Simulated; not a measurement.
## Geometry relaxation, with input and output: HfO$_{2}$ (part 2 of 4)

The same run, continued: HfO$_{2}$ (slab, 24 atoms in the cell); DFT PBE+D3(BJ), scalar-relativistic, plane waves, PAW, no spin polarisation; cutoff 420 eV, 3×3×1 k-mesh, Gaussian smearing of 0.05 eV. The structure derives from an entry of the Crystallography Open Database. The input holds or restrains some coordinates. It belongs to a series of runs on one base structure; here: clean slab, lower planes held.

Geometry of the input (Å; fractional positions):
```
5.1261  0.0000  0.0000
0.0000  5.2022  0.0000
0.0000  0.0000  25.7472
O  0.6348  0.2419  0.3107
O  0.5361  0.7581  0.3192
O  0.1832  0.3358  0.3471
Hf 0.8445  0.5424  0.3573
Hf 0.4119  0.0424  0.3743
O  0.0731  0.8358  0.3844
O  0.7203  0.2581  0.4123
O  0.6216  0.7419  0.4208
O  0.2687  0.1642  0.4487
Hf 0.9300  0.9576  0.4589
Hf 0.4973  0.4576  0.4759
O  0.1586  0.6642  0.4860
O  0.8057  0.2419  0.5140
O  0.7071  0.7581  0.5224
O  0.3542  0.3358  0.5503
Hf 0.0154  0.5424  0.5605
Hf 0.5828  0.0424  0.5775
O  0.2441  0.8358  0.5877
O  0.8912  0.2581  0.6156
O  0.7925  0.7419  0.6240
O  0.4396  0.1642  0.6519
Hf 0.1009  0.9576  0.6621
Hf 0.6683  0.4576  0.6791
O  0.3295  0.6642  0.6893
```

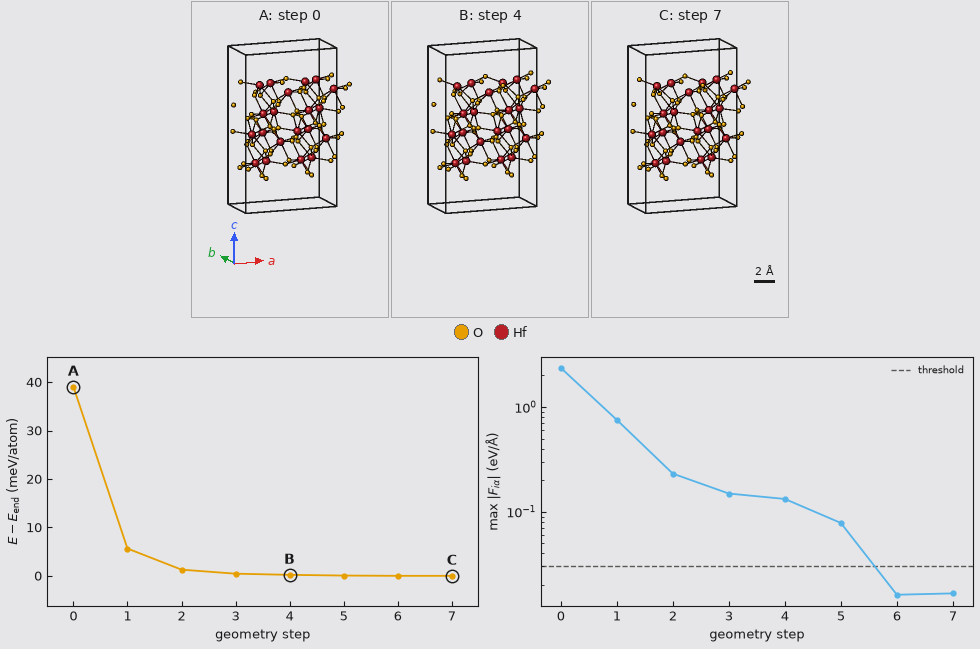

Fig. 1: Frames of the restrained relaxation (ball-and-stick view of the 2 × 1 repeat of the cell, with the vacuum cut short (origin shifted), with bonded neighbours outside it, seen slightly off an axis) above the curves, on which the letters mark them (the first geometry is step 0 here and step 1 in the log).

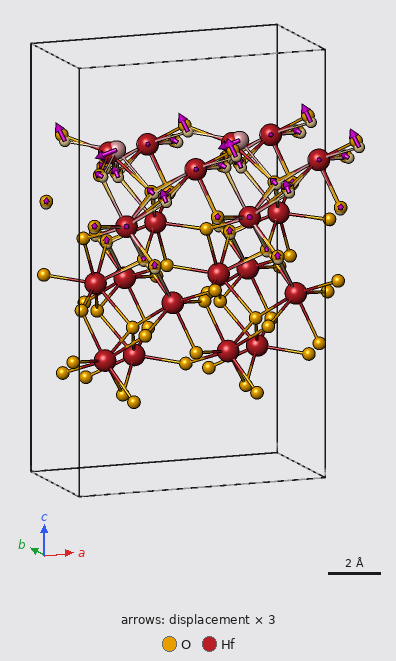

Fig. 2: Start (faint) and end (solid) with the displacements as pink arrows, magnified 3 times (ball-and-stick view of the 2 × 1 repeat of the cell, with the vacuum cut short (origin shifted), with bonded neighbours outside it, seen slightly off an axis). The atom that moves furthest is Hf23 (0.31 Å). Largest moves by element: Hf 0.31 Å, O 0.28 Å. The lattice vectors keep their values. Distances before and after: Hf16–O20 2.249 → 2.469 Å, O20–Hf23 2.146 → 2.029 Å, Hf17–O21 2.148 → 2.259 Å, O18–Hf22 2.148 → 2.039 Å. Among the angles that change: O19–Hf23–O24 139.6° → 157.9°, Hf22–O24–Hf23 145.9° → 129.1°, O20–Hf23–O21 117.3° → 130.8°. The energy falls by 39.0 meV per atom in 7 geometry steps. Largest force component left free by the constraints: 2.4 eV/Å at the start, 0.017 eV/Å at the end. (Atoms are counted from 1 in the order of the input.)

```
WARN: The output density's exchange-correlation potential varies sharply where the density is thin. Do not read a vacuum level from v_tot or v_xc, or from such a field of the output density. On a cell that repeats whose density bears no net charge and no dipole along the vacuum's axis use v_es (v_loc + v_h of the components); under efield.dipole_correction with no amplitude use v_es + v_field, which holds any external_charges[].barrier, or the levels of the report's work_function block, which leave it out; under a non-zero efield.amplitude the vacuum is tilted and has no level; on a cell that repeats and bears such a dipole with no correction it is tilted too, and efield.dipole_correction with no amplitude gives each side of its ramp a level where efield: is served; in a cell that repeats whose density bears a net charge (total_charge, or a fill off its count) it is curved and has none; of a slab under crystal.periodic whose density bears no net charge use v_es, which has a level on each side, short of where the two are joined; of another it falls or rises all the way out and has none; of a slab beside external_charges read slab_vacuum_level instead, which it has where they leave it neutral. The grid or the basis barely resolves most such structure, and the values can differ between equally converged runs; as a rule a tighter scf.convergence.dr2_threshold does not remove it. Where the density itself ripples (under the LDA too) a higher basis.ecutwfc lessens it. The files hold the spikes' plane waves up to the density's cutoff. Files: v_tot_of_output_density and the like, and their columns of v_z.tsv (output.write_potential); v_xc_of_output_density and the like, and their columns of v_comp_z.tsv (output.write_potential_components). Measured: with its Gaussian average of σ = 0.25 Å subtracted twice, the exchange-correlation potential is over 0.1 eV at 109 of the grid points where the equally averaged density (valence and model cores) is under 1e-3 e/Å³, and 0.211 eV at the most among them, at an averaged density of 3.9e-7 e/Å³. The input density's (outcome.potential() and, of a run that writes arrays, v_tot and v_xc) is over 0.1 eV, so measured, at 143 points of its own thin density, 0.155 eV at the most. See output.write_potential in the manual, Limitations
SCF converged after 6 iterations
Free energy (F): -134885.408444 eV
Harris-Foulkes:  -134885.408444 eV  (|F-HF|=2.55e-8)
Internal energy: -134885.390870 eV  (E = F + TS)
E sigma→0 (E₀):  -134885.399657 eV
Entropy (-TS):   -0.017574 eV (-0.732 meV/atom)
Fermi energy:    2.966610 eV
Dipole field:    D = 0.151900 V/Å  (p = 0.576367 e·Å, saw-weighted, corrected)
Work function:   Φ+ = 4.2163 eV   Φ− = 8.1272 eV
Levels:          The Fermi level and band energies are counted from a zero that moves with the ramp; work functions are not
--- Per-component energies (eV) ---
  E_band       = -4040.966854
  E_kinetic    = 6155.380714
  E_local      = -529945.562154  (includes V_loc(G=0)·N_el)
  E_nonlocal   = -9176.045628
  E_hartree    = 260865.711312
  E_xc         = -3572.303413
  E_vxc        = -3624.397026  (∫ρ·V_xc dr)
  E_paw        = -57944.265173  (= ΣΔE_a)
  E_vpaw       = 10830.381752  (= ΣTr[D̂ρ^β])
  E_aug_tail   = 0.039273  (compensation charges beyond the density's cutoff)
  E_efield     = 0.043775  (sawtooth field / dipole correction)
  E_vefield    = -12.151361  (∫n·V_field dr)
  E_ewald      = 198735.750982
  E_disp       = -4.140558  (pairwise vdW)
  E_smearing   = -0.017574  (= −TS)
  E_closure    = 0.000000  (closes the sum)
  Σ components = -134885.408444   (vs F -134885.408444, Δ=0.00e0)
--- Forces (eV/Å), atoms counted from 1 ---
  atom   1  O     -0.09689524     0.33364889     1.79467405
  atom   2  O      1.54964925     0.25653314     1.29350917
  atom   3  O     -0.81187369     0.21616942     0.45091224
  atom   4  Hf    -1.17156311    -1.71638282    -2.05128333
  atom   5  Hf     0.48996435     0.62073827    -4.39362708
  atom   6  O     -0.43820945     0.20778623     1.02714941
  atom   7  O      0.29201805     0.30734828     1.77027450
  atom   8  O      0.21426512    -0.46719617     2.00989400
  atom   9  O     -0.10482985     0.44697575     1.62735155
  atom  10  Hf     0.07821296     0.38264124    -2.52101542
  atom  11  Hf     0.07888630    -0.28464904    -2.04946929
  atom  12  O     -0.07227166    -0.31132981     1.03072517
  atom  13  O     -0.00486902     0.00160719     0.00669018
  atom  14  O     -0.00248677     0.00975539     0.01396271
  atom  15  O     -0.00325418    -0.00426430    -0.00172356
  atom  16  Hf    -0.00288389    -0.00661470    -0.01274575
  atom  17  Hf    -0.00215382    -0.00442946    -0.01034784
  atom  18  O      0.00756103     0.00721796    -0.00542274
  atom  19  O      0.01466685    -0.00646640     0.00329140
  atom  20  O      0.00234174     0.01211700    -0.01061821
  atom  21  O     -0.00902318    -0.00466157     0.00633781
  atom  22  Hf    -0.01081902     0.00692007     0.01659348
  atom  23  Hf     0.01243283    -0.01523261    -0.00565818
  atom  24  O     -0.00884920     0.01177870     0.01044569
  max |Σ_I F_I| component: 1.00e-4 eV/Å
--- Band table (eV; the first three rows and the last of 5) ---
  k-point 0: bands = ["-60.7424", "-60.6171", "-60.5577", "-60.4553", "-59.8639", "-59.6228", "-58.2290", "-57.7901", "-29.7589", "-29.6861", "-29.5803", "-29.5107", "-29.4349", "-29.4221", "-29.3573", "-29.3308", "-29.2977", "-29.2309", "-29.2181", "-29.1004", "-28.6994", "-28.6564", "-28.6031", "-28.3931", "-28.3657", "-28.3342", "-27.1315", "-26.9534", "-26.8595", "-26.6481", "-26.5348", "-26.5093", "-17.9790", "-17.2278", "-16.8421", "-16.7162", "-16.6139", "-16.4701", "-16.1612", "-16.0506",
      "-15.8321", "-15.6670", "-15.1025", "-15.0151", "-14.3297", "-13.1927", "-12.5301", "-12.3817", "-10.6488", "-10.6438", "-10.6078", "-10.6030", "-10.5900", "-10.5650", "-10.5518", "-10.4953", "-10.4921", "-10.4838", "-10.4772", "-10.4734", "-10.4654", "-10.4627", "-10.4252", "-10.4204", "-10.4112", "-10.4068", "-10.3954", "-10.3883", "-10.3827", "-10.3628", "-10.3539", "-10.3310", "-10.3248", "-10.3154", "-10.2913", "-10.2752", "-9.7516", "-9.7467", "-9.7419", "-9.7330",
      "-9.7290", "-9.7129", "-9.7085", "-9.5019", "-9.4962", "-9.4935", "-9.4861", "-9.4793", "-9.4713", "-9.4703", "-8.1759", "-8.1673", "-8.1428", "-8.1207", "-8.1066", "-8.0392", "-8.0314", "-7.6742", "-7.6713", "-7.6667", "-7.6515", "-7.6437", "-7.6230", "-7.6149", "-5.3182", "-5.1342", "-4.6950", "-4.3997", "-4.3180", "-4.1177", "-4.0654", "-3.9564", "-3.6755", "-3.4370", "-3.2095", "-3.0773", "-2.9593", "-2.8882", "-2.7245", "-2.6215",
      "-2.5440", "-2.5116", "-2.3642", "-2.2890", "-1.8820", "-1.8453", "-1.7412", "-1.7056", "-1.5384", "-1.4649", "-1.3240", "-1.2118", "-1.0320", "-0.9339", "-0.9213", "-0.8528", "-0.8051", "-0.5730", "-0.4638", "-0.2461", "-0.0617", "0.0713", "0.4318", "0.6438", "0.7945", "1.3279", "1.6619", "1.8111", "2.1670", "2.4169", "2.4958", "2.9206", "3.4031", "3.9842", "4.5717", "4.6632", "4.7915", "5.1569", "5.2078", "5.3962",
      "5.4879", "5.6803", "5.8129", "5.9538", "6.2416", "6.4409", "6.4797", "6.5471", "6.8632", "6.8963", "7.0177", "7.1935", "7.3122", "7.4961", "7.6868", "7.9195", "8.0187", "8.0334", "8.1604", "8.3354", "8.5027", "8.5451", "8.7934"]
  k-point 1: bands = ["-60.7424", "-60.6168", "-60.5580", "-60.4553", "-59.8638", "-59.6228", "-58.2289", "-57.7902", "-29.7200", "-29.6637", "-29.5492", "-29.4819", "-29.4740", "-29.4369", "-29.3852", "-29.3401", "-29.3036", "-29.2654", "-29.2192", "-29.1067", "-28.6825", "-28.6307", "-28.5950", "-28.4194", "-28.3735", "-28.3577", "-27.1262", "-26.9359", "-26.8392", "-26.6639", "-26.5427", "-26.5352", "-17.6442", "-17.0694", "-16.9129", "-16.7845", "-16.6522", "-16.5778", "-16.2528", "-15.9803",
      "-15.8995", "-15.5967", "-15.2777", "-15.0235", "-14.3197", "-13.0976", "-12.6511", "-12.4475", "-10.6494", "-10.6423", "-10.6070", "-10.6031", "-10.5899", "-10.5627", "-10.5546", "-10.4935", "-10.4920", "-10.4847", "-10.4803", "-10.4722", "-10.4648", "-10.4616", "-10.4254", "-10.4199", "-10.4128", "-10.4093", "-10.3966", "-10.3880", "-10.3810", "-10.3628", "-10.3491", "-10.3301", "-10.3244", "-10.3146", "-10.2943", "-10.2808", "-9.7497", "-9.7468", "-9.7434", "-9.7341",
      "-9.7291", "-9.7128", "-9.7076", "-9.5017", "-9.4965", "-9.4933", "-9.4882", "-9.4819", "-9.4700", "-9.4688", "-8.1749", "-8.1675", "-8.1429", "-8.1205", "-8.1060", "-8.0410", "-8.0334", "-7.6725", "-7.6706", "-7.6678", "-7.6549", "-7.6424", "-7.6228", "-7.6142", "-5.0277", "-4.8468", "-4.5782", "-4.4727", "-4.2119", "-4.0895", "-3.9328", "-3.7961", "-3.6304", "-3.5415", "-3.3799", "-3.0918", "-2.9655", "-2.8549", "-2.6386", "-2.6034",
      "-2.4790", "-2.4305", "-2.2736", "-2.1959", "-2.1218", "-1.9425", "-1.8738", "-1.7207", "-1.5427", "-1.4784", "-1.3817", "-1.3197", "-1.1932", "-1.1294", "-1.0709", "-0.9682", "-0.8601", "-0.7177", "-0.5213", "-0.2907", "-0.1128", "0.2469", "0.4672", "0.6052", "0.9059", "1.2796", "1.4754", "1.8063", "2.1829", "2.3372", "2.7363", "2.8108", "3.1604", "3.7490", "4.3855", "4.7120", "5.0055", "5.1540", "5.2158", "5.5338",
      "5.7270", "5.8209", "5.9771", "6.0435", "6.1213", "6.3531", "6.4734", "6.6938", "6.8150", "6.9560", "7.1587", "7.3605", "7.4611", "7.6193", "7.7234", "7.8376", "7.8966", "8.0950", "8.2273", "8.3684", "8.4934", "8.5885", "8.7814"]
  k-point 2: bands = ["-60.7422", "-60.6171", "-60.5578", "-60.4553", "-59.8639", "-59.6228", "-58.2289", "-57.7902", "-29.7241", "-29.6741", "-29.5529", "-29.4885", "-29.4596", "-29.4189", "-29.3919", "-29.3521", "-29.3026", "-29.2545", "-29.2265", "-29.1066", "-28.6816", "-28.6305", "-28.5928", "-28.4200", "-28.3761", "-28.3555", "-27.1263", "-26.9362", "-26.8423", "-26.6621", "-26.5415", "-26.5340", "-17.6586", "-17.0604", "-16.8729", "-16.7635", "-16.6526", "-16.5613", "-16.2854", "-16.0001",
      "-15.8989", "-15.5978", "-15.2103", "-15.0472", "-14.3447", "-13.0623", "-12.7212", "-12.3871", "-10.6490", "-10.6421", "-10.6077", "-10.6052", "-10.5909", "-10.5642", "-10.5517", "-10.4941", "-10.4928", "-10.4845", "-10.4777", "-10.4741", "-10.4667", "-10.4607", "-10.4253", "-10.4201", "-10.4126", "-10.4082", "-10.3981", "-10.3891", "-10.3792", "-10.3636", "-10.3484", "-10.3301", "-10.3248", "-10.3137", "-10.2926", "-10.2807", "-9.7501", "-9.7470", "-9.7418", "-9.7372",
      "-9.7284", "-9.7130", "-9.7067", "-9.5025", "-9.4965", "-9.4933", "-9.4881", "-9.4814", "-9.4707", "-9.4676", "-8.1753", "-8.1680", "-8.1425", "-8.1213", "-8.1049", "-8.0414", "-8.0331", "-7.6725", "-7.6708", "-7.6672", "-7.6559", "-7.6431", "-7.6224", "-7.6137", "-5.1767", "-5.0141", "-4.6154", "-4.5099", "-4.3340", "-4.1718", "-4.0386", "-3.8548", "-3.6009", "-3.5281", "-3.3938", "-3.1035", "-2.9492", "-2.8738", "-2.7785", "-2.6082",
      "-2.4861", "-2.3293", "-2.2404", "-2.1391", "-2.0367", "-1.8580", "-1.7380", "-1.6787", "-1.5714", "-1.5041", "-1.3643", "-1.2593", "-1.1714", "-1.0732", "-0.9344", "-0.8744", "-0.7680", "-0.6388", "-0.5000", "-0.1424", "0.0849", "0.1794", "0.3667", "0.5724", "0.7129", "1.3205", "1.5055", "1.9131", "2.2250", "2.4890", "2.7531", "2.8498", "3.3398", "3.9981", "4.2067", "4.4295", "4.5423", "5.0483", "5.1217", "5.3478",
      "5.4924", "5.7654", "5.9202", "5.9932", "6.1710", "6.4460", "6.5732", "6.7866", "6.9235", "7.0616", "7.1253", "7.3568", "7.4833", "7.5488", "7.7220", "7.7568", "8.0083", "8.1853", "8.2811", "8.4203", "8.5084", "8.5750", "8.6989"]
```

Timing: a run of the PBE+D3(BJ) relaxation behind this (24 atoms in its input) took 2.6 min of wall time on 8 threads of Intel Xeon Platinum 8259CL (Skylake/Cascade Lake), with a peak memory of 2.9 GiB. Command: `dft run input.yaml --threads 8 --pin off --max-ram 20480MiB --backend cpu --events-out ev --progress --plain --runs-dir out`. The host was shared with other jobs. The program was a development build.
